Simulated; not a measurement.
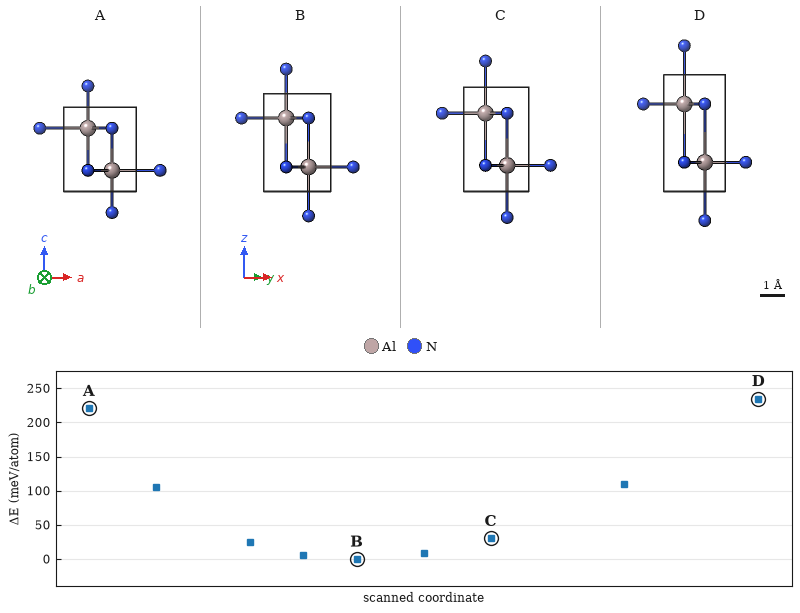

Frames of a one-coordinate scan of crystalline AlN (P6_3/mmc). x, y and z are the Cartesian axes of the input. Style: ball-and-stick. Shown: the cell of the calculation, along the b axis.

Method: DFT LDA, scalar-relativistic, plane waves, PAW. (plane-wave cutoff 420 eV; k-point mesh 9 × 9 × 6; occupations gaussian; smearing width 0.05 eV; no spin polarisation). Energies (free energies at the smearing named) are counted from the cell as listed in its source, which wasn't relaxed.

> Which coordinate changes from frame to frame?

The ratio of the cell's length along z to its lengths across, counted as 1 for the reference, is changed at fixed volume (a c/a path), with the atoms kept at their fractional coordinates. In the frames the relative ratio is 0.80 (A), 1.00 (B), 1.10 (C), 1.30 (D). The lowest computed point lies at the relative ratio 1.00 (0.0 meV/atom). At the ends of the scan the energy is 220.6 meV/atom (0.80) and 235.0 meV/atom (1.30). The unrelaxed reference is under a pressure of −8.7 GPa. The distortion keeps the space group P6_3/mmc. At the relative ratio 1.30 the cell of the drawing goes a 3.312 → 3.035 Å, b 3.312 → 3.035 Å, c 4.188 → 4.988 Å.

Cost: 9 of the runs behind this (LDA single point; inputs of 4 atoms) needed 1.4 to 2.3 s of wall time each (median 1.5 s), on one thread (processor not recorded). The program was a development build.
